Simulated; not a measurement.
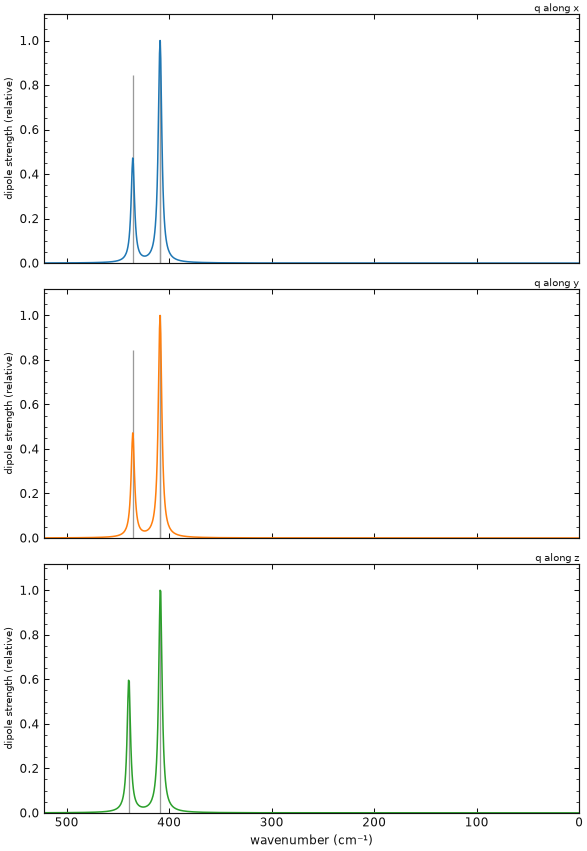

The figure shows the polar optical modes, transverse and longitudinal, for each direction of approach to the zone centre for GaP, space group P6_3mc (No. 186). Lines are broadened by Lorentzians of 4 cm⁻¹ full width; each panel is scaled to its strongest line.

Starting cell:
```xyz
4
Lattice="3.6964 0.0000 0.0000 -1.8482 3.2012 0.0000 0.0000 0.0000 6.1143" Properties=species:S:1:pos:R:3 pbc="T T T"
Ga    1.8482    1.0671    3.0613
Ga    0.0000    2.1341    0.0041
P     1.8482    1.0671    5.3398
P     0.0000    2.1341    2.2826
```

Computed with an electronic-structure code: optical phonons of an insulator on the approach to the zone centre along x, y and z with the field of polar modes, imaginary frequencies are negative; plane waves with PAW datasets. Level: PBE, no spin polarisation.

- wave cutoff: 420 eV
- k mesh: 12×12×6
- occupations: fixed
- pressure: 15 GPa

**Where do the polar lines stronger than 2 % of the strongest lie for each direction?**

Along x the polar lines lie at 408.6, 409.2, 435.5 cm⁻¹; along y the polar lines lie at 408.6, 409.2, 435.5 cm⁻¹; along z the polar lines lie at 408.6, 439.4 cm⁻¹.

Caveats: response not fully shown to be converged on the k mesh.

The PBE phonon run behind this took 5.5 min (wall time) on one thread of Intel Xeon Platinum 8488C (Sapphire Rapids), with a peak memory of 1.9 GiB. Launch command: `dft run input.yaml --threads 1 --pin off --max-ram 3072MiB --backend cpu --events-out ev --progress --plain --runs-dir out`. The host was shared with other jobs. The program was a development build.
